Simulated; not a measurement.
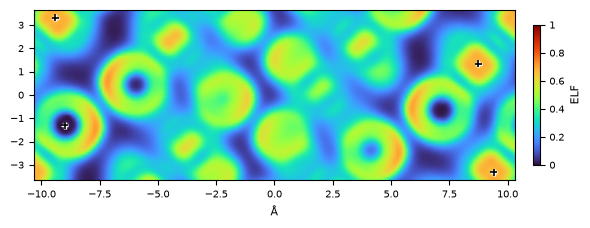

The electron localisation function on a plane through atoms (crosses mark nuclei in the plane).

These are results of Kohn-Sham DFT of a periodic cell, PBE, built-in PAW, not measurements.

Candidates:
A. TePt, a = 3.88 Å, b = 3.88 Å, c = 19.58 Å, α = 90.00°, β = 90.00°, γ = 120.00°. Space group R-3m; not relaxed (largest force 1.3 eV/Å); computed pressure about 15 GPa in this cell.
B. EuH3Pd, a = 3.80 Å, b = 3.80 Å, c = 3.80 Å, α = 90.00°, β = 90.00°, γ = 90.00°. Space group Pm-3m; no Hubbard U on the f states and no spin–orbit coupling; spin-polarised.
C. Cr3PtN, a = 3.91 Å, b = 3.91 Å, c = 3.91 Å, α = 90.00°, β = 90.00°, γ = 90.00°. Space group Pm-3m; a structure from a database of computed crystals, not necessarily the ambient phase; computed pressure about −5 GPa in this cell; the program warned that a starting moment wasn't kept; spin-polarised.

**Which candidate gave the map?**

Candidate A: TePt on the (111) plane of the conventional cell, which holds Pt and Te.

Time and hardware: 3 timed runs behind this (PBE single point; inputs of 4 to 5 atoms) took 4.9 to 54 s of wall time each, on 1 to 2 threads of Arm Neoverse V1 or Intel Xeon at 2.3 GHz. The hosts were shared, and the program was a development build.
